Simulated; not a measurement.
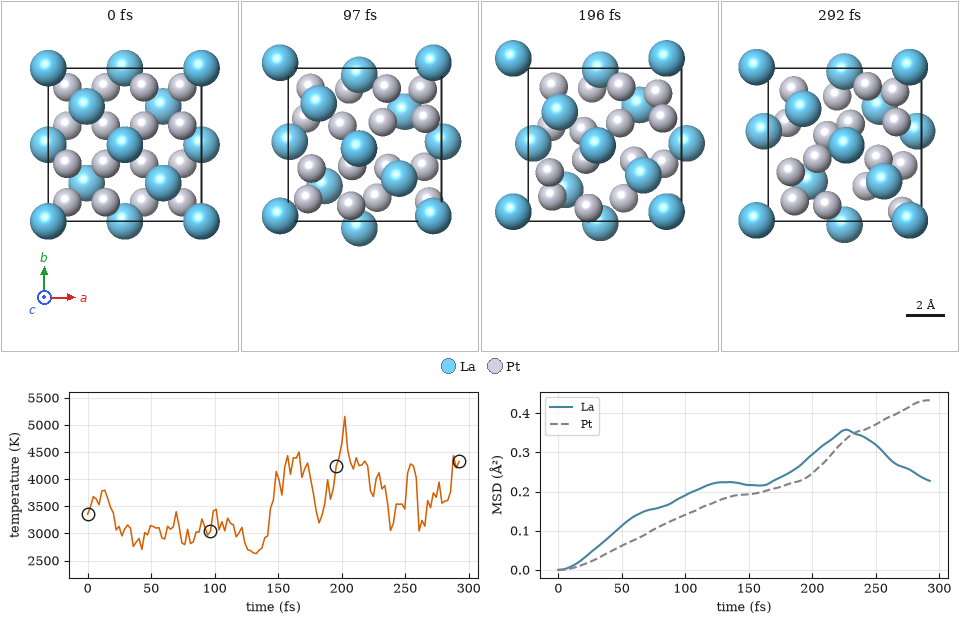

A Born-Oppenheimer molecular dynamics run of a 24-atom cell of LaPt2 (set up in Fd-3m), 292 fs long. The cell was cut from the crystal with space group Fd-3m. Frames and the history of the run. Style: spheres-only. Shown: the simulation cell, along the c axis.

Computed with DFT PBE, scalar-relativistic, plane waves, PAW. Run with plane-wave cutoff 420 eV; k-point mesh 2 × 2 × 2; Fermi-Dirac smearing 0.3 eV; low-accuracy preset; volume 1.15 times that of the reference crystal; Langevin thermostat (NVT); set temperature 3500 K; time step 2.25 fs; friction 0.02 per fs.

### What happens in this trajectory?

Over the second half the temperature averages 3922 K (spread ±433 K). The potential energy is still drifting at the end, so the run hasn't reached equilibrium. The potential energy in the second half lies on average 465 meV per atom above the first frame. Root-mean-square distances from the starting positions over the second half, with the common drift of all atoms taken out: Pt 0.55 Å, La 0.53 Å. Against the typical shortest distance between atoms in the first frame, about 2.9 Å these are large excursions, but over 292 fs one can't yet tell strong vibration from the start of diffusion.

Limits of the set-up: the k-point mesh is coarse for a cell with partly filled bands; the program's low-accuracy preset was used.

Cost: 27 min on 4 threads of Intel(R) Xeon(R) Platinum 8488C (Sapphire Rapids) (shared host), peak memory 3.9 GiB.
